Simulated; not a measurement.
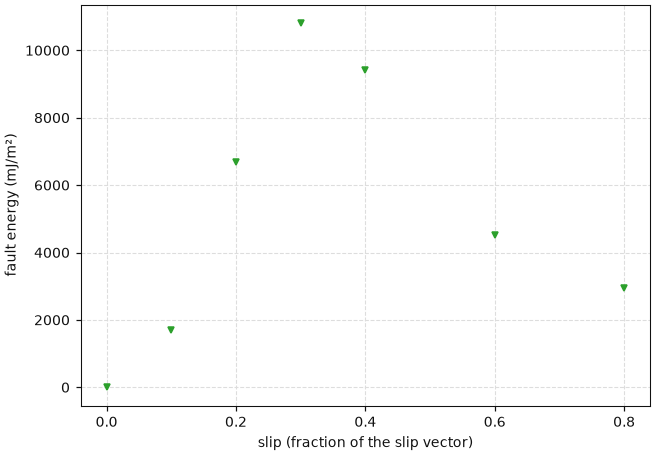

The picture above shows the fault energy against slip for HfO₂, space group P4_2/mnm (No. 136).

Cell as given: a = 4.838 Å, b = 3.220 Å, c = 9.676 Å, α = 90.00°, β = 90.00°, γ = 90.00°; 12 atoms.

Method: rigid slide of a crystal across a plane by tilting cell vector c, one fault a cell, unrelaxed, by plane-wave density functional theory with PAW datasets, free energies less that of the undisturbed cell; scalar-relativistic. Level: r2SCAN, no spin polarisation.

wave cutoff 500 eV; k mesh 5×7×3; occupations Gaussian; smearing width 0.05 eV; k shift (0, 0, 0) (mesh steps); start relaxed; height of the cut 0 (fraction of cell vector c); slip vector (1, 0) (multiples of cell vectors a and b).

The numbers behind the figure:

```json
{"slip (fraction of the slip vector)": "0.0", "fault energy (mJ/m²)": "0.0"}
{"slip (fraction of the slip vector)": "0.1", "fault energy (mJ/m²)": "1714.7"}
{"slip (fraction of the slip vector)": "0.2", "fault energy (mJ/m²)": "6686.2"}
{"slip (fraction of the slip vector)": "0.3", "fault energy (mJ/m²)": "10819.8"}
{"slip (fraction of the slip vector)": "0.4", "fault energy (mJ/m²)": "9421.1"}
{"slip (fraction of the slip vector)": "0.6", "fault energy (mJ/m²)": "4514.2"}
{"slip (fraction of the slip vector)": "0.8", "fault energy (mJ/m²)": "2936.9"}
```

Keep in mind: atoms far too close at some points of the scan; odd k mesh can miss points on the zone edge.

Run times: 7 of the runs behind this (r2SCAN single point; inputs of 12 atoms) took 32 s to 1.7 min of wall time each (median 65 s), on 2 threads of Arm Neoverse V1. Launch command: `dft run input.yaml --threads 2 --pin off --max-ram 5120MiB --backend cpu --events-out ev --progress --plain --runs-dir out`. The hosts were shared, and the program was a development build.
